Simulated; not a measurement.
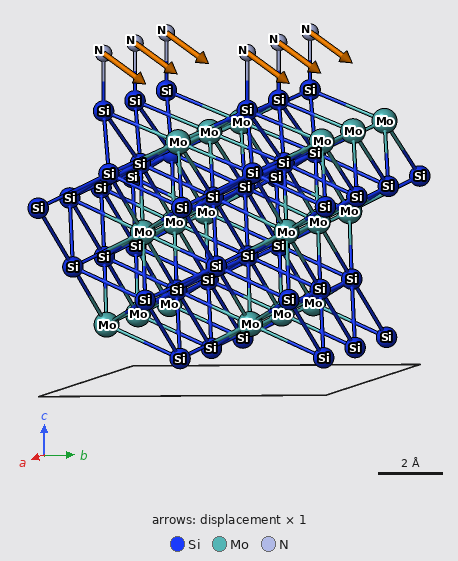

A constrained relaxation of a slab of composition Si6Mo3N (cut from the I4/mmm phase). The starting structure is drawn; orange arrows show the displacements, at their true length.

A ball-and-stick model of the 3 × 2 repeat of the cell, outlined in the plane, without the vacuum, seen slightly off an axis.

Case: N put at a top Si site. The slab is the (1 0 1) face of Si2Mo with N on it. 4 atoms are held fixed.

Level of theory: DFT PBEsol, scalar-relativistic, plane waves, PAW.

Input file:
```yaml
crystal:
  lattice:
    - [3.1900701769, 0.0, 0.0]
    - [-1.5950350885, 4.2234640975, 0.0]
    - [0.0, 0.0, 26.8870703682]
  atoms:
    - { symbol: Si, position: [0.4298983544, 0.8597967088, 0.3161370832] }
    - { symbol: Mo, position: [0.1426273684, 0.2852547369, 0.3529469045] }
    - { symbol: Si, position: [0.8553563825, 0.710712765, 0.3897567259] }
    - { symbol: Si, position: [0.5725257228, 0.1450514456, 0.4259975806] }
    - { symbol: Mo, position: [0.2844988451, 0.5690762631, 0.4626677078] }
    - { symbol: Si, position: [0.9983956546, 0.996758686, 0.5002320629] }
    - { symbol: Si, position: [0.7135468464, 0.4269292924, 0.5368272752] }
    - { symbol: Mo, position: [0.4216757586, 0.8438466302, 0.5702358155] }
    - { symbol: Si, position: [0.1319138964, 0.2624964825, 0.6037350733] }
    - { symbol: "N", position: [0.1319138964, 0.2624964825, 0.6714256017] }
basis:
  ecutwfc: 420
kpoints:
  mp_grid: { grid: [10, 7, 1] }
hamiltonian:
  xc: pbesol
scf:
  occupations: { method: gaussian, width: 0.1 }
output:
  forces: true
  eigenvalues: true
  write_density: true
  write_potential: true
  elf: true
  volumetric_format: npy
relax:
  adjacent_minimum: "off"
  f_tol: 0.03
  max_steps: 70
  constraints: [{ sites: [0, 1, 2, 3] }]
efield:
  axis: 3
  dipole_correction: true
  ramp_width: 0.04
```

Launched with:
```bash
dft run input.yaml --threads 2 --pin off --max-ram 5120MiB --backend cpu --events-out ev --progress --plain --runs-dir out
```

**Atoms of which element are displaced furthest, and by how much?**

Nitrogen: up to 1.70 Å, against 0.31 Å for silicon.

**Describe the change and its energy.**

The largest move is that of N10, 1.70 Å at 56° to the normal (−c side). By element the largest moves are N 1.70 Å, Si 0.31 Å, Mo 0.18 Å. The lattice vectors keep their values. Near-neighbour distances that change, for instance: Mo8–N10 3.665 → 1.886 Å, Si7–Si9 2.504 → 2.745 Å, Si6–Mo8 2.550 → 2.711 Å, Si9–N10 1.820 → 1.689 Å. New near contacts form, among them: Mo8–N10 (3.66 → 1.89 Å). Among the angles between lasting bonds that change: Si7–Si9–N10 135.9° → 90.2°, Mo8–Si9–N10 110.7° → 139.7°, Si7–Si9–Si7 79.2° → 71.1°. The energy falls by 2.939 eV per cell of the calculation in 13 accepted moves (14 points after the start). Largest force component left free by the constraints: 3.3 eV/Å at the start, 0.028 eV/Å at the end. 1 step only repeated the SCF at the same geometry.

Limits of the set-up: the cell has an odd number of electrons but was run without spin polarisation; the periodic images lie only 3.2 Å apart, so the values are limited by the cell's size.

The PBEsol relaxation behind this (10 atoms in its input) took 11 min on 2 threads of Arm Neoverse V1, with a peak memory of 0.84 GiB. The host was shared, so the time is rough. The program was a development build.
